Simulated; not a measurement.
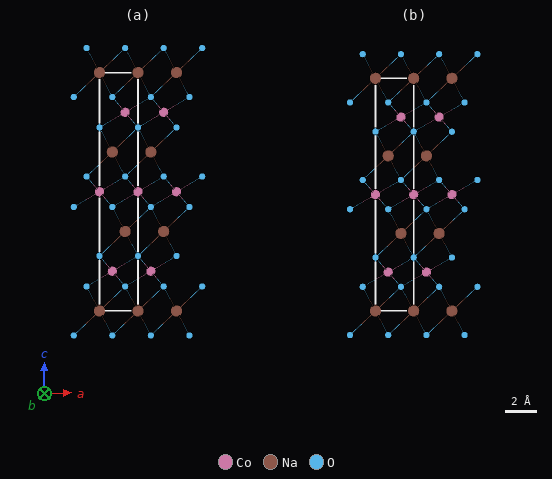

The structure of crystalline NaCoO₂ (set up in R-3m) before (left) and after (right) a relaxation, at one scale.

Style: ball-and-stick. Shown: the conventional cell (3 times the calculation's cell), repeated 2 × 1 × 1 with one cell outlined, along the b axis. Lengths and directions refer to the drawn axes.

The run lets cell and atoms move.

Method: Kohn-Sham DFT of a periodic cell, LDA, built-in PAW.

The input:
```yaml
crystal:
  lattice:
    - [1.4406845822, 0.8317796313, 5.146655142]
    - [-1.4406845822, 0.8317796313, 5.146655142]
    - [0.0, -1.6635592627, 5.146655142]
  atoms:
    - { symbol: Co, position: [0.5, 0.5, 0.5], spin: 2.0 }
    - { symbol: Na, position: [0.0, 0.0, 0.0] }
    - { symbol: O, position: [0.76940706, 0.76940706, 0.76940706] }
    - { symbol: O, position: [0.23059294, 0.23059294, 0.23059294] }
hamiltonian:
  xc: lda
  pseudopotentials: { kind: paw }
magnetization:
  spin_polarized: true
kpoints:
  mp_grid: { grid: [11, 11, 11] }
scf:
  occupations: { method: fermi_dirac, width: 0.05 }
output:
  forces: true
  stress: true
relax:
  f_tol: 0.01
  max_steps: 40
  cell: { stress_tol: 0.05 }
```

Launched with:
```bash
dft run input.yaml --threads 2 --pin off --max-ram 5632MiB --backend cpu --events-out ev --progress --plain --runs-dir out
```

Question: What changed between the two?

Answer: The largest moves relative to the cell, 0.015 Å, are those of O atoms. Na and Co stay in place. Cell: a = b 2.881 → 2.858 Å (−0.8 %), c 15.440 → 15.067 Å (−2.4 %). Volume −4.0 %. Near-neighbour distances that change, for instance: Co–O 1.934 → 1.903 Å, Na–O 2.299 → 2.273 Å, Na–Na 2.881 → 2.858 Å. The space group stays R-3m (No. 166). The energy falls by 13.5 meV per atom in 5 accepted moves (8 points after the start). The largest force component goes from 0.67 to 0.0002 eV/Å. Pressure: −8.55 GPa at the start and 0.00 GPa at the end. At 3 points the geometry stayed and the basis and grid were re-selected for the new cell (energy shift of 1.8 meV per atom at most each time). The program noted that the starting moments weren't kept. The run took 35 s on 2 threads of Intel(R) Xeon(R) 6975P-C (Granite Rapids), on a shared host, peak memory 0.51 GiB.

Limits of the set-up: only the magnetic order of this start and cell was tried (total moment 0.0 μB per cell).
